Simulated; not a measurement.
# TiS2: other elements on the same sites, part 2 of 3

Aim: put other elements on the sites of TiS2 (S → Te), relax each crystal within the symmetry of the start, and see how size, gap and stability follow.

DFT PBE+D3(BJ), scalar-relativistic, plane waves, PAW.

## 4. Rough relaxation on the coarse mesh (TiTe2)

input.yaml reads:

```yaml
crystal:
  lattice:
    - [3.244387072, -1.8768417465, 0.2036831661]
    - [3.244387072, 1.8768417465, 0.2036831661]
    - [-0.3864780473, 0.0, 6.1546970572]
  atoms:
    - { symbol: Ti, position: [0.0, 0.0, 0.0] }
    - { symbol: Te, position: [0.666671494, 0.666671494, 0.2586357109] }
    - { symbol: Te, position: [0.333328506, 0.333328506, 0.7413642891] }
basis:
  ecutwfc: 420
kpoints:
  mp_grid: { grid: [6, 6, 4] }
hamiltonian:
  xc: pbe
  dispersion: d3bj
scf:
  occupations: { method: gaussian, width: 0.1 }
output:
  forces: true
  stress: true
  eigenvalues: true
relax:
  adjacent_minimum: "off"
  f_tol: 0.05
  max_steps: 60
  cell: { stress_tol: 0.5 }
```

Log:

```text
Warning: 8 symmetry operations that the atoms keep within the bar at which the run's group was sought (crystal.symmetry.tolerance 1.0e-5, or twice it) were not taken beside the 4 unitary ones that the detection took (of a slab, those that keep its plane). If the more symmetric cell is meant, write the vectors of crystal.lattice to more decimals, or, with the positions in fractional coordinates, give it by lengths and angles (which lays the cell in the standard orientation, to which the deck's other Cartesian keys then refer), with the lengths that are meant to be equal typed equal, the angles likewise, and each angle that the symmetry fixes typed at its exact value (of a frozen-density pass: in the run whose state it reads). The detection then takes those 8 too, where the atoms keep them as a group. The lattice (crystal.lattice as typed, or as saved on a frozen-density pass laid at its state's geometry) misses each of them by more than the tolerance, the farthest off changing a squared length by the fraction 2.5e-5. The run does not impose them: its cell is that one, or, where this deck is also told that its lattice was moved onto its group, that cell laid onto the operations that were taken. If the cell is strained on purpose, what lies past the tolerance is rightly left out.
Warning: RAYON_NUM_THREADS=1 ignored (pool sized by the plan → 1); use --threads N
Engine: dft, aarch64-unknown-linux-gnu
Pseudopotentials: kind: paw
Pseudopotential: Ti, paw, valence charge 12, recommended cutoff 420 eV (normal), Ti.paw
Pseudopotential: Te, paw, valence charge 16, recommended cutoff 420 eV (normal), Te.paw
Functional definition: PBE
  parameter kappa = 0.804
  parameter beta = 0.06672455060314922
  exchange = pbe_x(kappa = kappa, mu = beta*pi^2/3)
  correlation = pbe_c(beta = beta)
Crystal: 3 atoms, lattice volume = 75.250 Å³
Basis set: ecut = 420 eV, 1489 PW (Γ), exchange–correlation on 54×54×90 points (8 copies of the dense FFT grid, shifted against one another)
Bands: 27, of which v1, the nominal top of the filled ones, is band 22 counted from 1 (21 counted from 0)
Symmetry: 4 space group operations
Space group: C2/m (ITA 12), of the structure as read, at distance tolerance 4.2e-5 Å
k-points: 47 of 144
Non-local potential: Ti, projectors of the file, l = 0: 3, l = 1: 2, l = 2: 3, l = 3: 1
Non-local potential: Te, projectors of the file, l = 0: 2, l = 1: 2, l = 2: 2, l = 3: 2
PAW form: soft (Blöchl's): semilocal exchange-correlation on the pseudo side does not see the compensation charge
PAW one-centre angular grid: Ti, 590 points (default); XC on 64 Gauss nodes
PAW one-centre angular grid: Te, 590 points (default); XC on 64 Gauss nodes
Initial density: superposition of atomic densities (neutral atoms: chi_scale 0, normalization atom), corrected by the library's trained network
Initial wavefunctions: pseudopotential atomic-orbital guess
Functional: x = pbe(κ = 0.804, μ = 0.2195149727645171), c = pbe(β = 0.06672455060314922)
SCF iter   1: F=—  HF=-16463.072249 eV  |F-HF|=—  |Δ(HF+E_count)|=         —  Δρ=2.54e-3  dr2=5.17e-3  ethr=1.77e-3  ⟨swp⟩=5.4  Hψ=5499  notcnv=0
preconditioner: auto → LDOS  [metal: Δε(μ)=0.019 eV  Ē_g=6.641 eV  σ=0.100 eV  W_gap=0.10  n_scr=22 (ndim 8)  ℏωp=17.1 eV  f_vac=0.012  D(μ)=1.33/eV (n_scr^D=2)  β→1.0]
SCF iter   2: F=—  HF=-16463.072841 eV  |F-HF|=—  |Δ(HF+E_count)|=   5.91e-4  Δρ=2.35e-3  dr2=6.52e-3  ethr=1.18e-5  ⟨swp⟩=2.0  Hψ=2637  notcnv=0
SCF iter   3: F=—  HF=-16463.071834 eV  |F-HF|=—  |Δ(HF+E_count)|=   1.01e-3  Δρ=6.01e-4  dr2=3.70e-4  ethr=1.18e-5  ⟨swp⟩=3.0  Hψ=2315  notcnv=0  defer=6
SCF iter   4: F=—  HF=-16463.071772 eV  |F-HF|=—  |Δ(HF+E_count)|=   6.24e-5  Δρ=7.34e-5  dr2=9.45e-6  ethr=8.40e-7  ⟨swp⟩=3.0  Hψ=2324  notcnv=0  defer=6
SCF iter   5: F=—  HF=-16463.071754 eV  |F-HF|=—  |Δ(HF+E_count)|=   1.79e-5  Δρ=2.00e-5  dr2=5.15e-7  ethr=2.15e-8  ⟨swp⟩=2.0  Hψ=2239  notcnv=0  defer=6
SCF iter   6: F=-16463.071754 eV  HF=-16463.071754 eV  |F-HF|=1.35e-9  |Δ(HF+E_count)|=   3.02e-8  Δρ=5.80e-6  dr2=2.97e-8  ethr=2.27e-10  ⟨swp⟩=7.2  Hψ=5371  notcnv=0
SCF 1 converged in 6 iterations: F = -16463.071754 eV  dr2 = 2.97e-8
relax step   1: F+E_penalty+E_count = -16463.07175395 eV  Δ(F+E_penalty+E_count) = +0.000e0 eV  max|allowed force component| = 1.057e0 eV/Å  Δτ_max = 0.0000 Å  P = +3.596 GPa  Ω = 75.250 Å³  (6 SCF iters, dr2 threshold 1.00e-7 eV, accepted)
Crystal: 3 atoms, lattice volume = 75.660 Å³
Basis set: ecut = 420 eV, 1497 PW (Γ), exchange–correlation on 54×54×90 points (8 copies of the dense FFT grid, shifted against one another)
Initial density: handed on by an earlier stage of this run
Initial wavefunctions: those handed on with the density
iter 1 solved again at ethr=2.10e-4 eV; its pass at ethr=3.10e-3 eV (dr2=9.24e-2 eV) is discarded
SCF iter   1: F=—  HF=-16463.041611 eV  |F-HF|=—  |Δ(HF+E_count)|=         —  Δρ=9.79e-3  dr2=9.32e-2  ethr=2.10e-4  ⟨swp⟩=1.0  Hψ=7091  notcnv=0
preconditioner: auto → Kerker (q_TF=auto, 2.493 Å⁻¹)  [metal: Δε(μ)=0.081 eV  Ē_g=6.444 eV  σ=0.100 eV  W_gap=0.43  n_scr=22 (ndim 8)  ℏωp=17.1 eV  f_vac=0.001  D(μ)=1.80/eV (n_scr^D=10)]
SCF iter   2: F=—  HF=-16463.035227 eV  |F-HF|=—  |Δ(HF+E_count)|=   6.38e-3  Δρ=5.91e-3  dr2=3.86e-2  ethr=2.10e-4  ⟨swp⟩=1.1  Hψ=1278  notcnv=0
SCF iter   3: F=—  HF=-16463.031824 eV  |F-HF|=—  |Δ(HF+E_count)|=   3.40e-3  Δρ=7.03e-4  dr2=5.52e-4  ethr=8.76e-5  ⟨swp⟩=1.5  Hψ=1335  notcnv=0
SCF iter   4: F=—  HF=-16463.031938 eV  |F-HF|=—  |Δ(HF+E_count)|=   1.13e-4  Δρ=2.79e-4  dr2=6.57e-5  ethr=1.25e-6  ⟨swp⟩=2.0  Hψ=1634  notcnv=0
SCF iter   5: F=—  HF=-16463.031925 eV  |F-HF|=—  |Δ(HF+E_count)|=   1.28e-5  Δρ=7.22e-5  dr2=5.93e-6  ethr=1.49e-7  ⟨swp⟩=3.0  Hψ=2299  notcnv=0
SCF iter   6: F=—  HF=-16463.031926 eV  |F-HF|=—  |Δ(HF+E_count)|=   1.04e-6  Δρ=1.74e-5  dr2=4.90e-7  ethr=1.35e-8  ⟨swp⟩=2.0  Hψ=1655  notcnv=0
SCF iter   7: F=-16463.031926 eV  HF=-16463.031926 eV  |F-HF|=7.00e-8  |Δ(HF+E_count)|=   7.11e-8  Δρ=7.09e-6  dr2=1.05e-7  ethr=6.82e-10  ⟨swp⟩=6.0  Hψ=4877  notcnv=0
SCF 2 converged in 7 iterations: F = -16463.031926 eV  dr2 = 1.05e-7
relax step   2: F+E_penalty+E_count = -16463.03192585 eV  Δ(F+E_penalty+E_count) = +3.983e-2 eV  max|allowed force component| = 1.198e0 eV/Å  Δτ_max = 0.1946 Å  P = -3.479 GPa  Ω = 75.660 Å³  energy of the carried Pulay correction = -6.671e-5 eV  (7 SCF iters, dr2 threshold 3.00e-7 eV, rejected (line search))
Crystal: 3 atoms, lattice volume = 76.585 Å³
Basis set: ecut = 420 eV, 1509 PW (Γ), exchange–correlation on 54×54×90 points (8 copies of the dense FFT grid, shifted against one another)
iter 1 solved again at ethr=4.13e-5 eV; its pass at ethr=3.10e-3 eV (dr2=1.82e-2 eV) is discarded
SCF iter   1: F=—  HF=-16463.180085 eV  |F-HF|=—  |Δ(HF+E_count)|=         —  Δρ=5.10e-3  dr2=1.78e-2  ethr=4.13e-5  ⟨swp⟩=1.3  Hψ=6409  notcnv=0
preconditioner: auto → Kerker (q_TF=auto, 2.488 Å⁻¹)  [metal: Δε(μ)=0.054 eV  Ē_g=6.431 eV  σ=0.100 eV  W_gap=0.30  n_scr=22 (ndim 8)  ℏωp=17.0 eV  f_vac=0.008  D(μ)=1.30/eV (n_scr^D=2)]
SCF iter   2: F=—  HF=-16463.177795 eV  |F-HF|=—  |Δ(HF+E_count)|=   2.29e-3  Δρ=3.04e-3  dr2=6.53e-3  ethr=4.04e-5  ⟨swp⟩=1.0  Hψ=1269  notcnv=0
SCF iter   3: F=—  HF=-16463.176898 eV  |F-HF|=—  |Δ(HF+E_count)|=   8.97e-4  Δρ=4.61e-4  dr2=2.59e-4  ethr=1.48e-5  ⟨swp⟩=2.9  Hψ=2201  notcnv=0
SCF iter   4: F=—  HF=-16463.176920 eV  |F-HF|=—  |Δ(HF+E_count)|=   2.14e-5  Δρ=1.65e-4  dr2=3.41e-5  ethr=5.90e-7  ⟨swp⟩=1.9  Hψ=1412  notcnv=0
SCF iter   5: F=—  HF=-16463.176900 eV  |F-HF|=—  |Δ(HF+E_count)|=   2.01e-5  Δρ=5.00e-5  dr2=6.08e-6  ethr=7.74e-8  ⟨swp⟩=2.1  Hψ=1681  notcnv=0
SCF iter   6: F=—  HF=-16463.176903 eV  |F-HF|=—  |Δ(HF+E_count)|=   3.14e-6  Δρ=1.65e-5  dr2=4.78e-7  ethr=1.38e-8  ⟨swp⟩=2.0  Hψ=1534  notcnv=0
SCF iter   7: F=—  HF=-16463.176903 eV  |F-HF|=—  |Δ(HF+E_count)|=   1.48e-7  Δρ=6.09e-6  dr2=6.77e-8  ethr=1.09e-9  ⟨swp⟩=3.0  Hψ=2228  notcnv=0
SCF iter   8: F=—  HF=-16463.176903 eV  |F-HF|=—  |Δ(HF+E_count)|=   1.17e-8  Δρ=2.70e-6  dr2=8.40e-9  ethr=1.54e-10  ⟨swp⟩=3.0  Hψ=2325  notcnv=0
SCF iter   9: F=-16463.176903 eV  HF=-16463.176903 eV  |F-HF|=9.82e-11  |Δ(HF+E_count)|=   1.92e-9  Δρ=7.29e-7  dr2=6.48e-10  ethr=6.82e-12  ⟨swp⟩=5.5  Hψ=4453  notcnv=0
SCF 3 converged in 9 iterations: F = -16463.176903 eV  dr2 = 6.48e-10
relax step   3: F+E_penalty+E_count = -16463.17690280 eV  Δ(F+E_penalty+E_count) = -1.051e-1 eV  max|allowed force component| = 1.237e-2 eV/Å  Δτ_max = 0.0690 Å  P = -0.580 GPa  Ω = 76.585 Å³  energy of the carried Pulay correction = -2.155e-4 eV  (9 SCF iters, accepted)
Crystal: 3 atoms, lattice volume = 75.673 Å³
Basis set: ecut = 420 eV, 1473 PW (Γ), exchange–correlation on 54×54×90 points (8 copies of the dense FFT grid, shifted against one another)
iter 1 solved again at ethr=3.19e-5 eV; its pass at ethr=3.10e-3 eV (dr2=1.40e-2 eV) is discarded
SCF iter   1: F=—  HF=-16463.180779 eV  |F-HF|=—  |Δ(HF+E_count)|=         —  Δρ=2.35e-3  dr2=1.44e-2  ethr=3.19e-5  ⟨swp⟩=1.0  Hψ=6085  notcnv=0
preconditioner: auto → Kerker (q_TF=auto, 2.493 Å⁻¹)  [metal: Δε(μ)=0.055 eV  Ē_g=6.468 eV  σ=0.100 eV  W_gap=0.30  n_scr=22 (ndim 8)  ℏωp=17.1 eV  f_vac=0.006  D(μ)=1.27/eV (n_scr^D=2)]
SCF iter   2: F=—  HF=-16463.179852 eV  |F-HF|=—  |Δ(HF+E_count)|=   9.27e-4  Δρ=1.33e-3  dr2=5.41e-3  ethr=3.19e-5  ⟨swp⟩=1.0  Hψ=1269  notcnv=0
SCF iter   3: F=—  HF=-16463.179273 eV  |F-HF|=—  |Δ(HF+E_count)|=   5.79e-4  Δρ=1.55e-4  dr2=1.01e-4  ethr=1.23e-5  ⟨swp⟩=1.3  Hψ=1297  notcnv=0
SCF iter   4: F=—  HF=-16463.179253 eV  |F-HF|=—  |Δ(HF+E_count)|=   2.04e-5  Δρ=8.89e-5  dr2=1.07e-5  ethr=2.31e-7  ⟨swp⟩=2.0  Hψ=1540  notcnv=0
SCF iter   5: F=—  HF=-16463.179253 eV  |F-HF|=—  |Δ(HF+E_count)|=   8.58e-7  Δρ=2.53e-5  dr2=2.03e-6  ethr=2.42e-8  ⟨swp⟩=2.0  Hψ=1606  notcnv=0
SCF iter   6: F=-16463.179254 eV  HF=-16463.179254 eV  |F-HF|=1.63e-8  |Δ(HF+E_count)|=   1.76e-7  Δρ=8.53e-6  dr2=5.95e-8  ethr=6.82e-10  ⟨swp⟩=4.4  Hψ=5505  notcnv=0
SCF 4 converged in 6 iterations: F = -16463.179254 eV  dr2 = 5.95e-8
relax step   4: F+E_penalty+E_count = -16463.17925363 eV  Δ(F+E_penalty+E_count) = -2.351e-3 eV  max|allowed force component| = 1.955e-2 eV/Å  Δτ_max = 0.0080 Å  P = -0.060 GPa  Ω = 75.673 Å³  energy of the carried Pulay correction = -6.880e-5 eV  (6 SCF iters, dr2 threshold 3.00e-7 eV, accepted)
Basis set: ecut = 420 eV, 1473 PW (Γ), exchange–correlation on 50×50×90 points (8 copies of the dense FFT grid, shifted against one another)
Initial wavefunctions: pseudopotential atomic-orbital guess (no wavefunctions were taken with the density)
iter 1 solved again at ethr=1.82e-7 eV; its pass at ethr=3.10e-3 eV (dr2=7.99e-5 eV) is discarded
SCF iter   1: F=—  HF=-16463.179023 eV  |F-HF|=—  |Δ(HF+E_count)|=         —  Δρ=2.16e-4  dr2=8.40e-7  ethr=1.82e-7  ⟨swp⟩=3.1  Hψ=8437  notcnv=0
preconditioner: auto → Kerker (q_TF=auto, 2.493 Å⁻¹)  [metal: Δε(μ)=0.056 eV  Ē_g=6.493 eV  σ=0.100 eV  W_gap=0.30  n_scr=22 (ndim 8)  ℏωp=17.1 eV  f_vac=0.006  D(μ)=1.27/eV (n_scr^D=2)]
SCF iter   2: F=—  HF=-16463.179239 eV  |F-HF|=—  |Δ(HF+E_count)|=   2.16e-4  Δρ=1.10e-4  dr2=2.27e-7  ethr=1.91e-9  ⟨swp⟩=2.1  Hψ=1515  notcnv=0
SCF iter   3: F=—  HF=-16463.179324 eV  |F-HF|=—  |Δ(HF+E_count)|=   8.50e-5  Δρ=2.21e-6  dr2=7.17e-9  ethr=5.15e-10  ⟨swp⟩=2.0  Hψ=1564  notcnv=0
iter 4 did not close the SCF: its close was put off for the readings that it lacked (scf_convergence_deferred on its scf_iter line)
SCF iter   4: F=-16463.179324 eV  HF=-16463.179324 eV  |F-HF|=3.16e-9  |Δ(HF+E_count)|=   3.59e-9  Δρ=1.31e-6  dr2=2.55e-9  ethr=1.63e-11  ⟨swp⟩=2.0  Hψ=1451  notcnv=0
iter 5 did not close the SCF: its close was put off for the readings that it lacked (scf_convergence_deferred on its scf_iter line)
SCF iter   5: F=-16463.179324 eV  HF=-16463.179324 eV  |F-HF|=9.09e-11  |Δ(HF+E_count)|=   3.77e-9  Δρ=2.57e-7  dr2=1.54e-10  ethr=5.79e-12  ⟨swp⟩=2.0  Hψ=1644  notcnv=0
SCF iter   6: F=-16463.179324 eV  HF=-16463.179324 eV  |F-HF|=7.28e-12  |Δ(HF+E_count)|=  7.28e-12  Δρ=7.55e-8  dr2=1.66e-11  ethr=1.00e-12  ⟨swp⟩=3.2  Hψ=3468  notcnv=0
SCF 5 converged in 6 iterations: F = -16463.179324 eV  dr2 = 1.66e-11
relax step   5: F+E_penalty+E_count = -16463.17932367 eV  Δ(F+E_penalty+E_count) = -7.004e-5 eV  max|allowed force component| = 1.949e-2 eV/Å  Δτ_max = 0.0000 Å  P = -0.061 GPa  Ω = 75.673 Å³  stress off target by 1.30e-1 GPa  SCF on the basis re-selected at this cell (its energy is not comparable with the rows above)  (6 SCF iters)
basis re-selected at this cell: Δ(F+E_penalty+E_count) = -7.004e-5 eV, ΔP = -0.001 GPa vs the last step (what re-selecting the basis moved, of the pressure what is left beyond the Pulay correction that the steps carried, after the strain that the cell walked since its last selection, with what the two solves' SCF thresholds leave and, on support functions, any second-order correction that the steps lacked; it is no measure of the basis error at this ecutwfc). The dense FFT grid was sized anew with the basis: this SCF ran on 25×25×45 points, the steps before it on 27×27×45, so part of this shift can come from that change (see relax.cell in the input reference). This SCF's stress stands 1.30e-1 GPa from its target on what of the cell is left free (relax.cell.stress_tol is 5.00e-1 GPa) and its largest allowed force component is 1.95e-2 eV/Å (relax.f_tol is 5.00e-2 eV/Å): within both
SCF converged after 6 iterations
Free energy (F): -16463.179324 eV
Harris-Foulkes:  -16463.179324 eV  (|F-HF|=7.28e-12)
Internal energy: -16463.172981 eV  (E = F + TS)
E sigma→0 (E₀):  -16463.176153 eV
Entropy (-TS):   -0.006342 eV (-2.114 meV/atom)
Fermi energy:    11.196432 eV
--- Per-component energies (eV) ---
  E_band       = -629.469171
  E_kinetic    = 635.196198
  E_local      = -3209.328305  (includes V_loc(G=0)·N_el)
  E_nonlocal   = -611.768928
  E_hartree    = 1910.056060
  E_xc         = -347.405260
  E_vxc        = -332.141511  (∫ρ·V_xc dr)
  E_paw        = -10372.834072  (= ΣΔE_a)
  E_vpaw       = -931.538391  (= ΣTr[D̂ρ^β])
  E_aug_tail   = -0.000216  (compensation charges beyond the density's cutoff)
  E_ewald      = -4465.522537
  E_disp       = -1.565921  (pairwise vdW)
  E_smearing   = -0.006342  (= −TS)
  E_closure    = -0.000000  (closes the sum)
  Σ components = -16463.179324   (vs F -16463.179324, Δ=0.00e0)
--- Forces (eV/Å), atoms counted from 1 ---
  atom   1  Ti    -0.00000000     0.00000000     0.00000000
  atom   2  Te     0.00120579     0.00000000    -0.01948936
  atom   3  Te    -0.00120579    -0.00000000     0.01948936
  max |Σ_I F_I| component: 3.47e-18 eV/Å
--- Stress (GPa, compression-positive) ---
       -0.128940       0.000000      -0.012947
        0.000000      -0.129873       0.000000
       -0.012947       0.000000       0.076353
  P = ⅓ Tr σ = -0.0608 GPa (-0.608 kbar)
--- Band table (eV; the first three rows and the last of 47) ---
  k-point 0: bands = ["-46.1275", "-25.3782", "-25.3782", "-25.3771", "-25.3771", "-25.3596", "-25.3596", "-25.3584", "-25.3584", "-25.3583", "-25.3562", "-22.3834", "-22.3834", "-22.3694", "-1.5237", "0.2509", "5.6340", "9.5497", "9.5497", "11.5364", "11.6666", "11.6666", "12.0742", "12.4318", "12.4318", "14.2927", "14.2928"]
  k-point 1: bands = ["-46.1275", "-25.3821", "-25.3821", "-25.3732", "-25.3732", "-25.3597", "-25.3596", "-25.3582", "-25.3582", "-25.3580", "-25.3565", "-22.3835", "-22.3835", "-22.3695", "-1.3348", "-0.1218", "6.3780", "9.5997", "9.5997", "10.2185", "11.6579", "11.6580", "12.1880", "12.1880", "12.3020", "14.6043", "14.6043"]
  k-point 2: bands = ["-46.1275", "-25.3840", "-25.3840", "-25.3715", "-25.3715", "-25.3596", "-25.3596", "-25.3581", "-25.3581", "-25.3573", "-25.3572", "-22.3835", "-22.3835", "-22.3695", "-0.8274", "-0.7899", "7.9881", "8.2961", "9.6543", "9.6543", "11.6511", "11.6511", "11.9781", "11.9781", "12.3590", "14.8922", "14.8922"]
  k-point 46: bands = ["-46.1241", "-25.3875", "-25.3740", "-25.3736", "-25.3732", "-25.3632", "-25.3622", "-25.3536", "-25.3535", "-25.3503", "-25.3489", "-22.4402", "-22.3942", "-22.3467", "0.3830", "0.7683", "5.9672", "6.3257", "8.6972", "9.0945", "10.3561", "10.7243", "10.8823", "12.4826", "12.8181", "13.7977", "14.9385"]
--- Relaxed structure (4 steps of the walk, 3 accepted, 1 SCFs on fresh bases) ---
  F+E_penalty+E_count = -16463.17932367 eV   max|allowed force component| = 1.949e-2 eV/Å   (the final SCF, on the basis selected at the relaxed cell)
  cell:  # Å, volume = 75.6733 Å³
    - [3.216369397109031, -1.8606311693994082, 0.20193935208366082]
    - [3.216369397109031, 1.8606311693994082, 0.2019393520836608]
    - [-0.39542273653238286, -4.7610434212127865e-17, 6.297642613051124]
  atoms:
    - { symbol: Ti, position: [0.0, 0.0, 0.0] }
    - { symbol: Te, position: [0.6666679817644602, 0.6666679817644602, 0.2711205995152115] }
    - { symbol: Te, position: [0.3333320182355398, 0.3333320182355398, 0.7288794004847882] }
```

It took 33 s on 1 thread of an Arm CPU, shared host; peak memory 0.4 GiB.

Step by step:

```csv
step,E - E(step 1) (eV/cell),largest force component (eV/Å),pressure (GPa),volume (Å³)
1,0.0000,1.0566,3.60,75.25
2,0.0398,1.1979,-3.48,75.66
3,-0.1051,0.0124,-0.58,76.58
4,-0.1075,0.0196,-0.06,75.67
5,-0.1076,0.0195,-0.06,75.67
```

Step 1 is the start. Step 5 repeats the geometry before it on a plane-wave basis chosen anew for that cell, so its energy need not be comparable with the rows above. The walk judges its steps with a correction for the finite basis (Pulay term) that this column leaves out, so accepted steps can climb here and lower ones be refused.

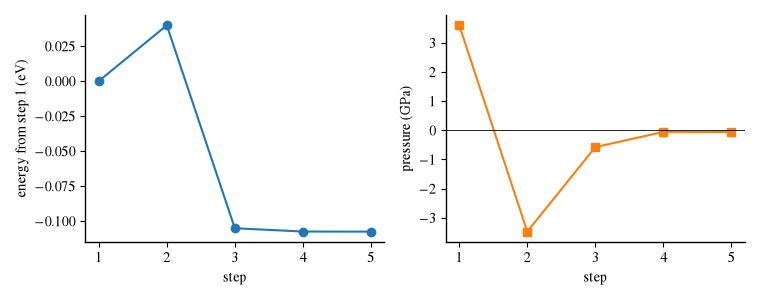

Energy and pressure along the relaxation.

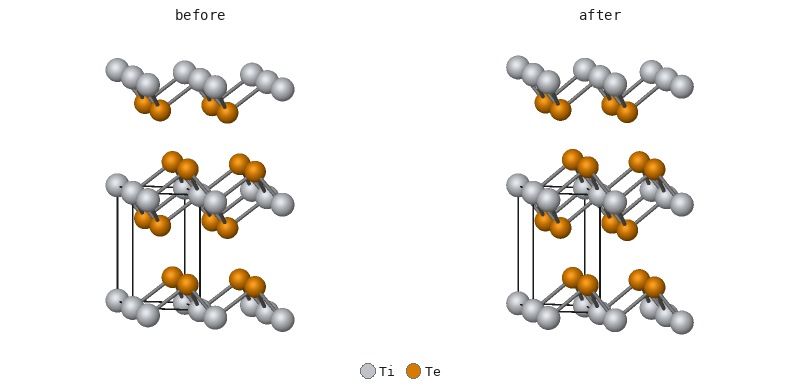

The structure before (left) and after (right) the relaxation, drawn at the same scale.

|  | before | after | change |
| --- | --- | --- | --- |
| a (Å) | 3.754 | 3.721 | -0.9 % |
| b (Å) | 3.754 | 3.721 | -0.9 % |
| c (Å) | 6.167 | 6.310 | +2.3 % |
| volume (Å³/atom) | 25.08 | 25.22 | +0.6 % |
| shortest distance (Å) | 2.691 | 2.746 | +2.1 % |
| space group (0.01 Å) | P-3m1 | P-3m1 | same |

[end of part 2 of 3]
